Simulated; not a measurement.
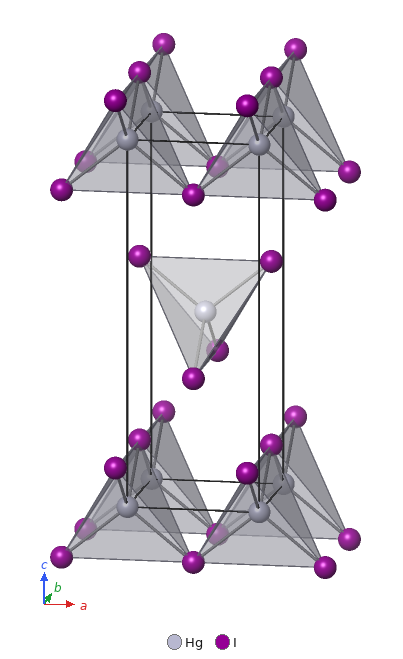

A polyhedral rendering, viewed slightly off an axis. One conventional unit cell is framed, with atoms on its boundary repeated. Some neighbours outside the box are added. Cell: a = 4.41 Å, b = 4.41 Å, c = 12.37 Å, α = 90.00°, β = 90.00°, γ = 90.00°.

Its origin is a structure as deposited in the Crystallography Open Database. Earlier steps of the study may have refined or changed the cell and positions. A calculation with the program used it as input.

### Notes on the structure:

Its composition is HgI$_{2}$. The atoms follow space group P4_2/nmc (No. 137); the Bravais lattice is primitive tetragonal. It has 6 atoms to the cell (2 Hg, 4 I). The polyhedra are HgI4 tetrahedra; they share corners. Hg bonds to four I in a distorted tetrahedral arrangement at about 2.8 Å. Each I atom has two Hg in a bent arrangement at about 2.8 Å around it. The contacts within bonding distance build HgI2 layers parallel to (001).

The numbers come from DFT PBE+D3(BJ), scalar-relativistic, plane waves, PAW, using a plane-wave cutoff of 420 eV, 6×6×4 k-mesh, Gaussian smearing of 0.02 eV, no spin polarisation.

### What does the calculation say: metal or gapped?

A semiconductor at this level, with a gap of 1.08 eV, direct.

### List the Bader charges.

Hg +0.38 e; I -0.19 e.

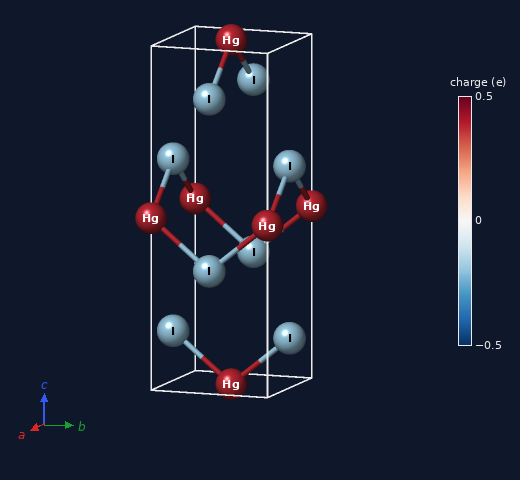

The atoms coloured by those charges. The run's cell of 6 atoms is drawn, so axes and origin can differ from the first picture.

### Do the forces and the stress vanish for this geometry?

Yes. All forces vanish to within 0.01 eV/Å. The pressure is 0.0 GPa, close to zero.

The PBE+D3(BJ) single point behind this (6 atoms in its input) took 3 min of wall time on one thread of Intel Xeon Platinum 8375C (Ice Lake). Launch command: `dft run input.yaml --threads 1 --pin off --max-ram 2560MiB --backend cpu --events-out ev --progress --plain --runs-dir out`. The host was shared with other jobs. The program was a development build.
